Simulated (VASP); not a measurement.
## Energy of ZrSeS along an even scaling of the cell

System: ZrSeS (P3m1, 3 atoms in the cell).
Method: Kohn-Sham DFT of a periodic cell, PBEsol, VASP PAW PBE potentials, recommended, no spin polarisation (VASP 6.6.1).

The 7 runs differ only in the geometry, by an even scaling of the cell at fixed fractional positions. The structure derives from a Materials Project entry.

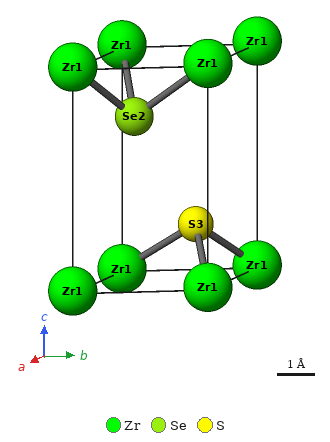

Figure 1. The structure of run 4 (ball-and-stick view of the cell of the calculation, seen slightly off an axis; atoms are numbered from 1 in the order of the input). An atom can appear more than once, as a periodic image.

### INCAR of run 4
```
PREC     = Accurate       # precision mode
ENCUT    = 520            # plane-wave cutoff, eV
EDIFF    = 1E-7           # SCF threshold, eV
ISMEAR   = -1             # smearing method
SIGMA    = 0.05           # smearing width, eV
LREAL    = False          # projectors in reciprocal space
LASPH    = True           # aspherical terms in the spheres
NELM     = 60             # most SCF steps
ALGO     = Normal         # electronic algorithm
ISIF     = 2              # what is computed and relaxed
LWAVE    = False          # write WAVECAR
LCHARG   = False          # write CHGCAR
GGA      = PS             # functional
NBANDS   = 19             # bands
```

### KPOINTS of run 4
```
regular mesh
0
Gamma
  8 8 5
```

### POSCAR of run 4
```
ZrSeS
1.0
    3.7500238339      0.0000000000      0.0000000000
   -1.8750119169      3.2476159049      0.0000000000
    0.0000000000      0.0000000000      6.2348208942
Zr Se S
1 1 1
Direct
    0.0000000000      0.0000000000      0.0125095500
    0.6666666667      0.3333333333      0.7533784300
    0.3333333333      0.6666666667      0.2341120300
```

Command:
```bash
cat potpaw_PBE.64/Zr_sv/POTCAR potpaw_PBE.64/Se/POTCAR potpaw_PBE.64/S/POTCAR > POTCAR
mpirun -np 1 vasp_std > vasp.out
```

Lattice vectors (Å) and fractional positions of run 4:
```
   3.750024    0.000000    0.000000
  -1.875012    3.247616    0.000000
   0.000000    0.000000    6.234821
Zr  0.000000  0.000000  0.012510
Se  0.666667  0.333333  0.753378
S   0.333333  0.666667  0.234112
```

Run 2 differs from it as follows:
```diff
-    3.7500238339      0.0000000000      0.0000000000
-   -1.8750119169      3.2476159049      0.0000000000
-    0.0000000000      0.0000000000      6.2348208942
+    3.6993416233      0.0000000000      0.0000000000
+   -1.8496708116      3.2037238230      0.0000000000
+    0.0000000000      0.0000000000      6.1505562282
```

### Results, with one run withheld

```csv
run,volume per atom (Å³),"free energy per atom, from the lowest run given (meV)",pressure (GPa),gap on the mesh (eV)
1,23.792,7.14,3.04,0.56
2,24.298,?,?,?
3,24.804,0.00,−0.73,0.62
4,25.311,4.78,−2.34,0.64
5,25.817,14.41,−3.80,0.67
6,26.323,28.39,−5.10,0.69
7,26.829,46.30,−6.28,0.71
```

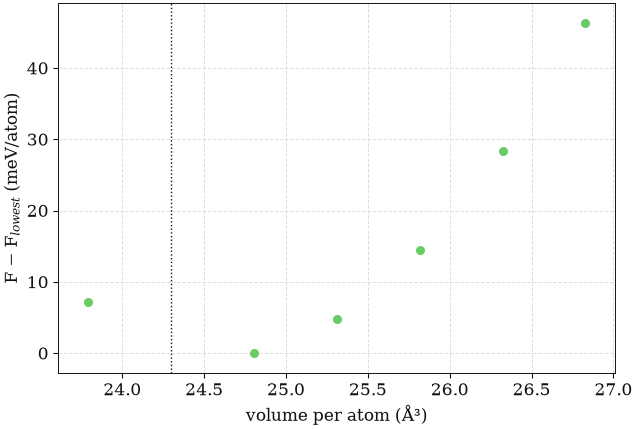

Figure 2. Free energy per atom of the runs given; the dotted line marks run 2.

What should run 2 give?

A cubic polynomial in V^(−2/3) (the Birch–Murnaghan form), fitted to the 6 runs given, misses them by at most 0.01 meV per atom. With x = V^(−2/3) − 0.11559 Å⁻², it reads F = 6.9006 − 5585.2 x + 1.0612e+06 x² + 3.3825e+05 x³ (meV per atom). At run 2 it gives 0.59 meV per atom, and the run itself gives 0.59. The slope of the fit gives a pressure −dF/dV of 1.10 GPa there, and the run prints 1.06 GPa. The fit has its minimum at 24.602 Å³ per atom, where V d²F/dV² gives 86.1 GPa. Cell shape and fractional positions are held, so this is the stiffness under even scaling; the relaxed bulk modulus wasn't computed and can be far lower in a crystal of layers, chains or molecules like this one. The gap on the mesh goes, without turning, from 0.56 eV in run 1 to 0.71 eV in run 7; run 2 has 0.59 eV. These are gaps of this functional on this mesh, which can miss the band edges; they aren't the measured gap.

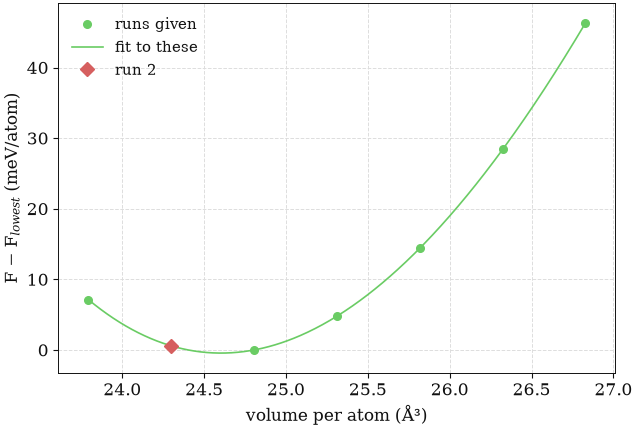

Figure 3. The fit and the withheld run.

### OSZICAR and lines of OUTCAR (run 2)
```
N       E                     dE             d eps       ncg     rms          rms(c)
DAV:   1     0.165241614455E+03    0.16524E+03   -0.11636E+04  1520   0.115E+03
DAV:   2    -0.129219295286E+02   -0.17816E+03   -0.17437E+03  1906   0.276E+02
DAV:   3    -0.232037907210E+02   -0.10282E+02   -0.10224E+02  2552   0.594E+01
DAV:   4    -0.234148423188E+02   -0.21105E+00   -0.21060E+00  2081   0.764E+00
DAV:   5    -0.234194701108E+02   -0.46278E-02   -0.46268E-02  2227   0.103E+00    0.160E+01
DAV:   6    -0.217533835228E+02    0.16661E+01   -0.49748E+00  1636   0.126E+01    0.702E+00
DAV:   7    -0.216751691087E+02    0.78214E-01   -0.46846E-01  1934   0.373E+00    0.320E+00
DAV:   8    -0.216727506277E+02    0.24185E-02   -0.74024E-02  1908   0.158E+00    0.604E-01
DAV:   9    -0.216721485569E+02    0.60207E-03   -0.85730E-03  1800   0.606E-01    0.355E-01
DAV:  10    -0.216723098086E+02   -0.16125E-03   -0.16261E-03  1776   0.278E-01    0.176E-01
DAV:  11    -0.216722594043E+02    0.50404E-04   -0.17638E-04  1910   0.902E-02    0.403E-02
DAV:  12    -0.216722802510E+02   -0.20847E-04   -0.61647E-05  1734   0.467E-02    0.138E-02
DAV:  13    -0.216722797526E+02    0.49838E-06   -0.20986E-06  1920   0.842E-03    0.605E-03
DAV:  14    -0.216722802790E+02   -0.52637E-06   -0.76591E-07  1967   0.476E-03    0.221E-03
DAV:  15    -0.216722802996E+02   -0.20679E-07   -0.13501E-07  1541   0.211E-03
   1 F= -.21672280E+02 E0= -.21672240E+02  d E =-.806069E-04
[... from OUTCAR:]
  free energy    TOTEN  =       -21.67228030 eV
  energy without entropy =      -21.67219969  energy(sigma->0) =      -21.67224000
 E-fermi :   4.6310     XC(G=0):  -9.6313     alpha+bet :-10.8440
  free  energy   TOTEN  =       -21.6722802996 eV
  energy  without entropy=      -21.6721996927  energy(sigma->0) =      -21.67224000
```

Wall-clock times with 3 atoms in the input: PBEsol single point, 53 s; PBEsol equation of state (6 runs), 51 to 67 s each. They ran on one MPI rank of Intel Xeon Platinum 8488C (Sapphire Rapids). Each time covers all that its run computed. The hosts were shared with other jobs.
